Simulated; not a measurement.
Start from this file.

```
CELL_PARAMETERS angstrom
3.30561 0.00000 0.00000
-1.65280 2.86274 0.00000
0.00000 0.00000 10.82516
ATOMIC_POSITIONS crystal
In 0.00000 0.00000 0.99853
Ga 0.66667 0.33333 0.25949
Ga 0.66667 0.33333 0.73801
Ga 0.00000 0.00000 0.49822
N 0.66667 0.33333 0.07996
N 0.66667 0.33333 0.55597
N 0.00000 0.00000 0.31644
N 0.00000 0.00000 0.79518
```

**Before looking at a picture, describe the arrangement of atoms.**

This is InGa$_{3}$N$_{4}$. The structure has P3m1 (No. 156) symmetry and a primitive hexagonal lattice. In the cell are 1 In, 3 Ga, 4 N, which makes 1 formula unit. The polyhedra are GaN4 tetrahedra and InN4 tetrahedra; they share corners. Each In atom has four N in a distorted tetrahedral arrangement at 2.10 to 2.20 Å around it. Ga is coordinated by four N in a tetrahedral arrangement at 1.94 to 2.01 Å. Within bonding distance, the neighbour counts come to N 4. The bonds build a three-dimensional framework.

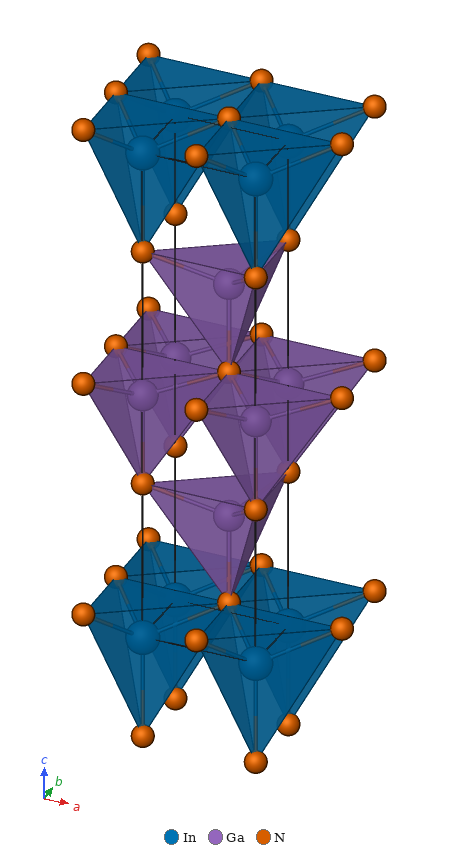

The crystal in a polyhedral representation, seen slightly off an axis. The edges of the conventional unit cell are marked. Some neighbours outside the box are added. Colours: indium blue, gallium purple, nitrogen orange.

It derives from a structure listed in the Materials Project. Earlier steps of the study, as a rule a relaxation of our own, may have changed the cell and positions, so they can lie some per cent off the listed ones. A calculation with the program used it as input.

At this level of theory the run's own cell isn't at rest (stretched, at -6 GPa), so its distances can differ from those at equilibrium, the more so the softer the solid.

A run of the r2SCAN single point behind this (8 atoms in its input) needed 72 s of wall time on 2 threads of Intel Xeon at 2.5 GHz (Skylake/Cascade Lake), with a peak memory of 0.72 GiB. The command was `dft run input.yaml --threads 2 --pin off --max-ram 5120MiB --backend cpu --events-out ev --progress --plain --runs-dir out`. The host was shared, and the program was a development build.
